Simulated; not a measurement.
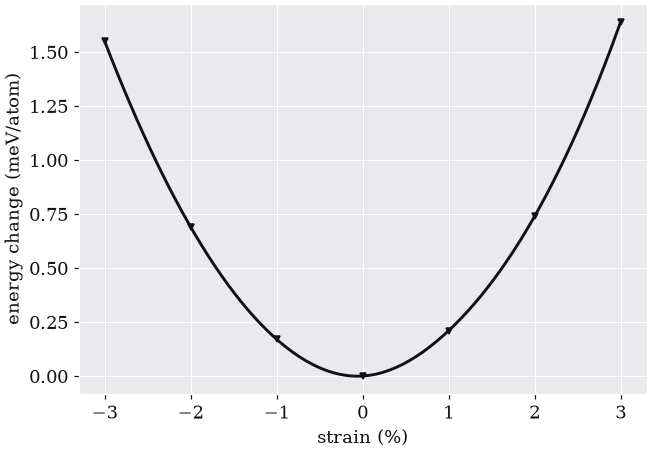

The picture above shows the energy change against strain.

Computed with an electronic-structure code: energy, stress and cell of a relaxed crystal along a series of strains, atoms and what the cell freedom names relaxed within the symmetry; stress is positive in compression; plane waves with PAW datasets, Γ-centred k mesh; energies extrapolated to zero smearing. Level: PBE, no spin polarisation.

For which of these solids was it computed?
A. TiO₂, I4_1/amd (No. 141), 11.7 Å³/atom, strain kind shear ca
B. CoSn₂, I4/mcm (No. 140), 18.6 Å³/atom, strain kind uniaxial c
C. GePt₃, C2/m (No. 12), 15.7 Å³/atom, strain kind biaxial ab

Answer. A, TiO₂: energy change from 0.00 meV/atom to 1.64 meV/atom. The others give: CoSn₂, energy change from 0.00 meV/atom to 17.44 meV/atom; GePt₃, energy change from 0.00 meV/atom to 17.17 meV/atom.

For CoSn₂, limits of the calculation: given cell holds a small stress on this mesh; no spin polarisation, a magnetic state may lie lower.

Time and hardware: 16 timed runs behind this (inputs of 8 to 12 atoms) took 44 s to 8 min of wall time each (median 3.9 min), on 1 to 2 threads of AMD EPYC (Zen 3) or Intel Xeon at 2.7 GHz. The hosts were shared with other jobs. The program was a development build.
